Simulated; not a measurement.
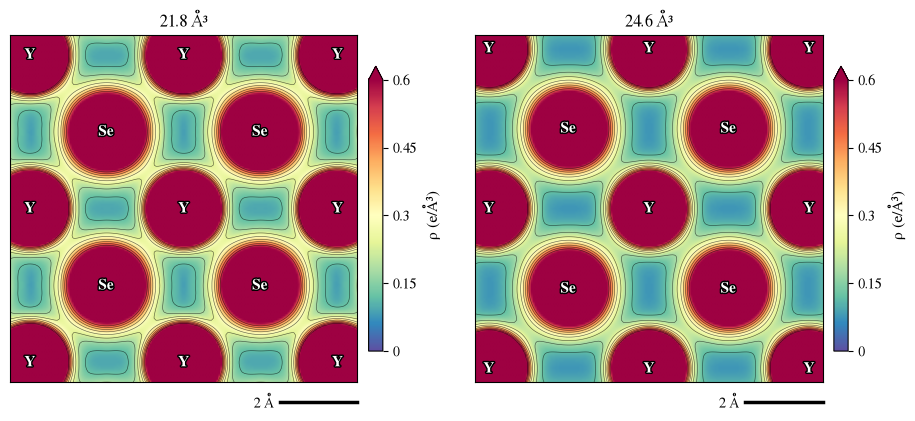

YSe. The valence pseudo-density of cells scaled evenly to different volumes (given per atom above each panel), on the (110) plane of each (indices in the axes of the cell below), at one length scale and on one colour scale.

The calculation used Kohn-Sham DFT of a periodic cell, B3LYP5 with D3(BJ), built-in PAW.

The largest cell:

```xyz
2
Lattice="0.0000 2.9074 2.9074 2.9074 0.0000 2.9074 2.9074 2.9074 0.0000" Properties=species:S:1:pos:R:3 pbc="T T T"
Y     2.9074    2.9074    2.9074
Se    0.0000    0.0000    0.0000
```

| volume (Å³/atom) | Y–Se contact in the plane (Å) | ρ at its midpoint (e/Å³) | pressure (GPa) | 
| --- | --- | --- | --- |
| 21.79 | 2.793 | 0.271 | 5.3 | 
| 23.65 | 2.870 | ? | ? | 
| 24.58 | 2.907 | 0.224 | −5.1 | 

> What values belong in the row with question marks?

Over the known rows ln ρ falls by 1.67 per Å of Y–Se distance (the line through the two), which gives 0.238 e/Å³ at 2.870 Å; the calculation gives 0.238 e/Å³. For the pressure, a straight line in volume between the neighbouring rows gives −1.6 GPa; the calculation gives −2.3, lower because pressure rises ever faster on compression.

Run times: 3 timed runs behind this (B3LYP5+D3(BJ) single point; inputs of 2 atoms) took 30 to 33 s of wall time each, on one thread of Arm Neoverse V1. Launch command: `dft run input.yaml --threads 1 --pin off --max-ram 2560MiB --backend cpu --events-out ev --progress --plain --runs-dir out`. The hosts were shared with other jobs. The program was a development build.
